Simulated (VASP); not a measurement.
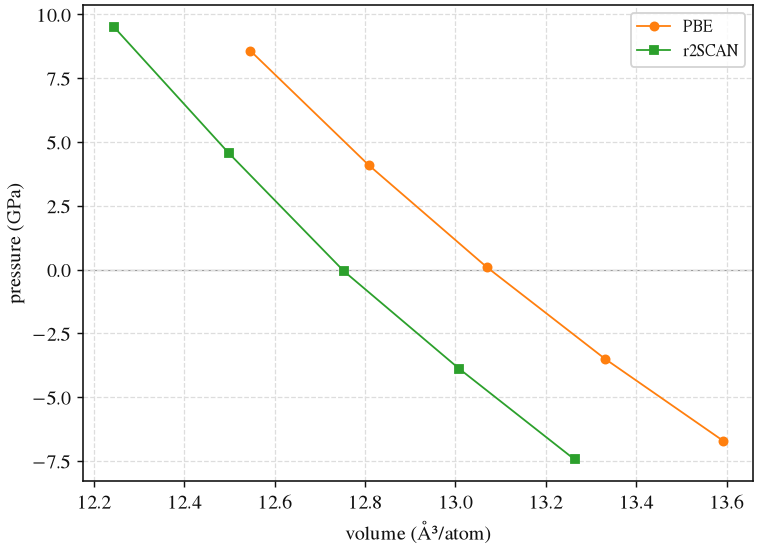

How it was computed, with VASP 6.6.1: plane-wave DFT, no spin polarisation; energies at scaled volumes of the given cell, shape and fractions fixed, counted from the fit's minimum, third-order Birch-Murnaghan fit. All runs: no spin polarisation.

```csv
setting,value
k mesh,6×6×6
occupations,Gaussian
smearing width,0.02 eV
potentials,"VASP PAW PBE potentials, recommended"
wave cutoff,520 eV
```

Pressure against volume, with one curve for each functional, for KTaO₃ (space group Pm-3m).

The fitted equilibrium volumes, smallest first, are r2SCAN 12.774, PBE 13.089 Å³/atom. The fitted bulk moduli, smallest first, are PBE 188.1, r2SCAN 209.3 GPa. For PBE, the pressure falls from 8.57 GPa at volume 12.55 Å³/atom to −6.70 GPa at 13.59 Å³/atom, and changes sign near 13.08 Å³/atom. For r2SCAN, the pressure falls from 9.52 GPa at volume 12.24 Å³/atom to −7.44 GPa at 13.26 Å³/atom, and changes sign near 12.75 Å³/atom.

Timing: 12 timed runs behind this (inputs of 5 atoms) needed 24 s to 5.9 min of wall time each (median 70 s), on 2 MPI ranks of Intel Xeon Platinum 8375C (Ice Lake) or Intel Xeon Platinum 8488C (Sapphire Rapids). The hosts were shared with other jobs.
